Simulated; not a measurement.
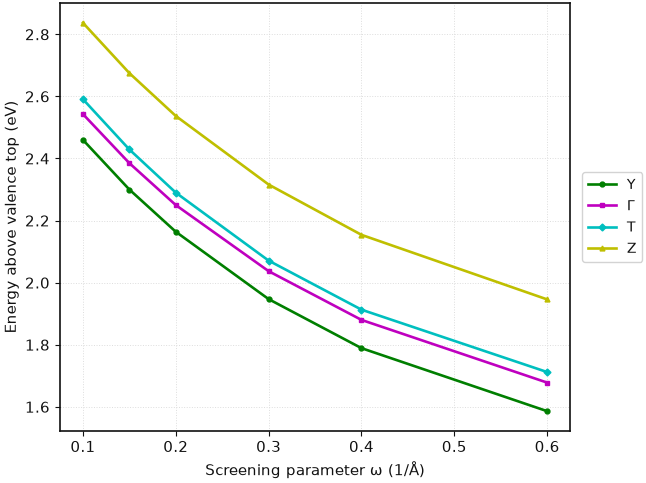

Lowest conduction level at each named k point, counted from the valence-band top at R. In reduced coordinates of the cell that was run, Y is (−0.5, −0.5, 0), T is (−0.5, −0.5, −0.5), Z is (0, 0, −0.5) and R is (0, −0.5, −0.5).

System: I, space group Cmce, 4 atoms in the primitive cell; a = 4.35 Å, b = 4.35 Å, c = 9.79 Å, α = 90.00°, β = 90.00°, γ = 66.76°. The screening parameter of a hybrid of HSE form with 25 % short-range exact exchange is varied; a larger ω cuts the exact exchange off at shorter range. Level of theory: built-in PAW, no spin polarisation, no spin-orbit coupling, 4×4×2 k mesh, 420 eV cutoff, Fermi-Dirac smearing of 0.05 eV.

**How does each level move from ω = 0.1 Å⁻¹ to ω = 0.6 Å⁻¹?**

Y falls by 0.87 eV, Γ falls by 0.86 eV, T falls by 0.88 eV and Z falls by 0.89 eV.

The values:
```csv
screening,Y (eV),Γ (eV),T (eV),Z (eV)
ω = 0.1 Å⁻¹,2.46,2.54,2.59,2.84
ω = 0.15 Å⁻¹,2.30,2.38,2.43,2.67
ω = 0.2 Å⁻¹,2.16,2.25,2.29,2.54
ω = 0.3 Å⁻¹,1.95,2.04,2.07,2.32
ω = 0.4 Å⁻¹,1.79,1.88,1.91,2.15
ω = 0.6 Å⁻¹,1.59,1.68,1.71,1.95
```

Spin-orbit coupling is left out, which matters for I. The k mesh is thin for exact exchange. The PAW data sets were made with another functional.

Time and hardware: 6 timed runs behind this (inputs of 4 atoms) took 86 s to 2.9 min of wall time each (median 2.6 min), on 2 threads of AMD EPYC 7571 or Intel Xeon at 2.7 GHz. Launch command: `dft run input.yaml --threads 2 --pin off --max-ram 5632MiB --backend cpu --events-out ev --progress --plain --runs-dir out`. The hosts were shared, so the times are rough. The program was a development build.
